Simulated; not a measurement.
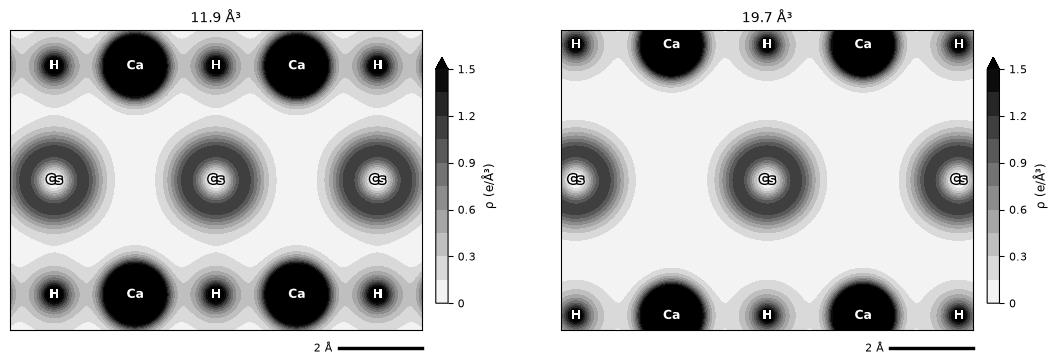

CsCaH$_{3}$. The valence pseudo-density of cells scaled evenly to different volumes (given per atom above each panel), on the (101̄) plane of each (indices in the axes of the cell below), at one length scale and on one colour scale.

A structure from a database of computed crystals, not necessarily the ambient phase.

All numbers below come from Kohn-Sham DFT of a periodic cell, PBE, built-in PAW.

The density is the valence pseudo-density of a PAW calculation; it isn't the true density close to the nuclei.

The largest cell:

```cif
data_structure
_symmetry_space_group_name_H-M 'P 1'
_symmetry_Int_Tables_number 1
_cell_length_a 4.6212
_cell_length_b 4.6212
_cell_length_c 4.6212
_cell_angle_alpha 90.000
_cell_angle_beta 90.000
_cell_angle_gamma 90.000
_cell_volume 98.69
loop_
_atom_site_label
_atom_site_type_symbol
_atom_site_fract_x
_atom_site_fract_y
_atom_site_fract_z
_atom_site_occupancy
Cs1 Cs 0.00000 0.00000 0.00000 1
Ca1 Ca 0.50000 0.50000 0.50000 1
H1 H 0.50000 0.50000 0.00000 1
H2 H 0.00000 0.50000 0.50000 1
H3 H 0.50000 0.00000 0.50000 1
```

| volume (Å³/atom) | Ca–H contact in the plane (Å) | ρ at its midpoint (e/Å³) | pressure (GPa) | gap on the mesh (eV) | 
| --- | --- | --- | --- | --- |
| 11.88 | 1.951 | 0.528 | 30.0 | 1.93 | 
| 15.17 | 2.117 | ? | ? | ? | 
| 19.74 | 2.311 | 0.209 | 0.0 | 3.16 | 

**What values belong in the row with question marks?**

Over the known rows ln ρ falls by 2.57 per Å of Ca–H distance (the line through the two), which gives 0.344 e/Å³ at 2.117 Å; the calculation gives 0.338 e/Å³. For the pressure, a straight line in volume between the neighbouring rows gives 17.4 GPa; the calculation gives 10.0, lower because pressure rises ever faster on compression. For the gap on the mesh, a straight line in volume between the neighbouring rows gives 2.44 eV; the calculation gives 2.70.

Run times: 3 timed runs behind this (PBE cell relaxation; inputs of 5 atoms) needed 0.92 to 3.5 s of wall time each, on 2 threads of AMD EPYC 9R45 (Zen 5). Launch command: `dft run input.yaml --threads 2 --pin off --max-ram 5632MiB --backend cpu --events-out ev --progress --plain --runs-dir out`. The hosts were shared, so the times are rough. The program was a development build.
